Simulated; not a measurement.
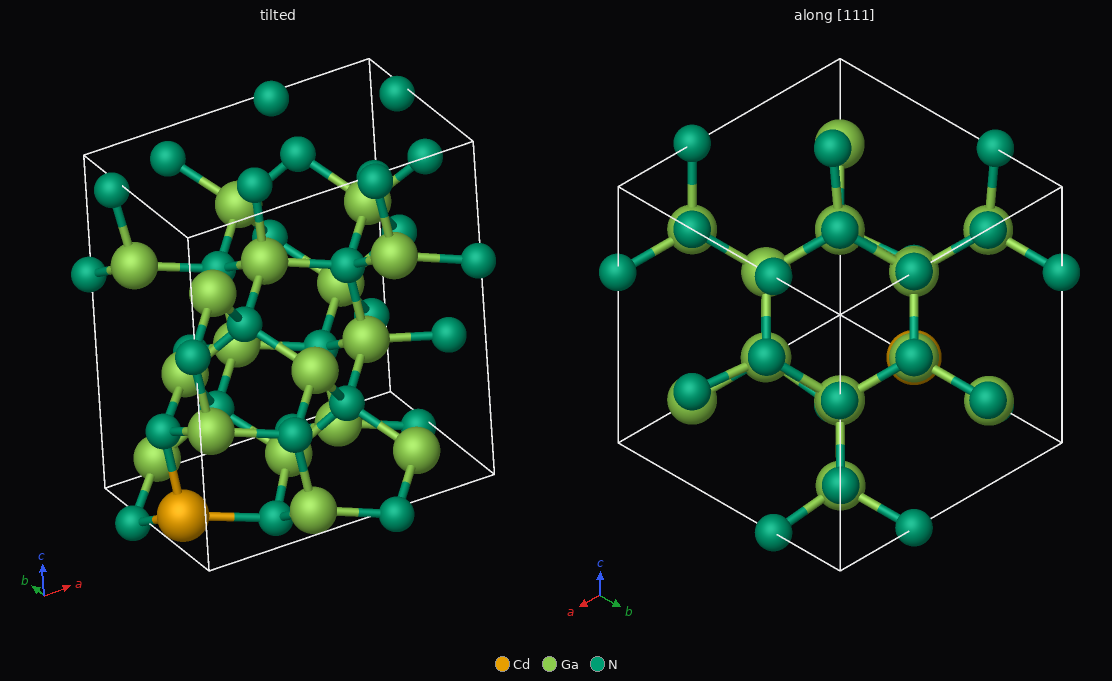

The crystal in a ball-and-stick representation, seen slightly off an axis and along [111]. One simulation cell is framed, with atoms on its boundary repeated. Cell: a = 7.568 Å, b = 7.568 Å, c = 7.568 Å, α = 78.22°, β = 78.22°, γ = 78.22°.

The stoichiometry is CdGa$_{17}$N$_{18}$. The lattice is rhombohedral (trigonal R) and the space group R3m (No. 160). One cell contains 1 Cd, 17 Ga, 18 N, 36 atoms in all. Around each Cd lie four N in a tetrahedral arrangement at about 2.1 Å. About every Ga there are four N in a tetrahedral arrangement at about 1.9 to 2.0 Å. Counting atoms within bonding range gives coordination numbers of N 4. The bonds build a three-dimensional framework.

The structure comes from a structure listed in the Materials Project, repeated into a supercell with a point defect put in. The atoms were relaxed in a fixed cell with DFT PBEsol, scalar-relativistic, plane waves, PAW.

Timing: the PBEsol relaxation behind this (36 atoms in its input) took 66 s of wall time on 8 threads of Arm Neoverse V1, with a peak memory of 1.9 GiB. The host was shared, and the program was a development build.
